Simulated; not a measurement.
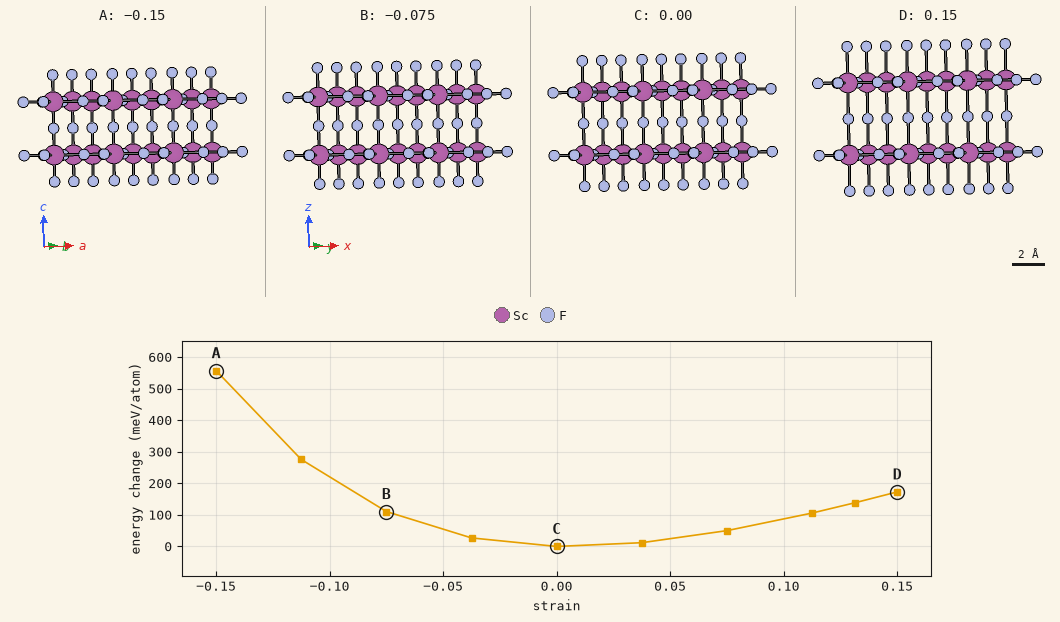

A crystal of ScF3 (Pm-3m): the cell is strained along z alone, with the atoms kept at their fractional coordinates. x, y and z are the Cartesian axes of the input. The lettered frames are marked on the plot. A ball-and-stick model of the cell of the calculation, repeated 2 × 2 × 1 with one cell outlined, seen along the b axis, with a slight tilt.

Level of theory: DFT r2SCAN, scalar-relativistic, plane waves, PAW. Set-up: plane-wave cutoff 500 eV; k-point mesh 6 × 6 × 6; occupations gaussian; smearing width 0.05 eV; no spin polarisation. Energies (free energies at the smearing named) are counted from the cell as listed in its source, which wasn't relaxed.

> What does the scan show?

Of the computed points the lowest is at the strain 0.00, 0 meV/atom. The unrelaxed reference is under a pressure of 1.4 GPa, which tilts the curve. The distortion takes the space group from Pm-3m to P4/mmm. At the strain −0.15 the cell of the drawing goes c 4.012 → 3.411 Å.

Cost: 10 of the runs behind this (r2SCAN single point; inputs of 4 atoms) took 4.2 to 15 s of wall time each (median 14 s), on one thread of Arm Neoverse N1 or Arm Neoverse V1. The hosts were shared, and the program was a development build.
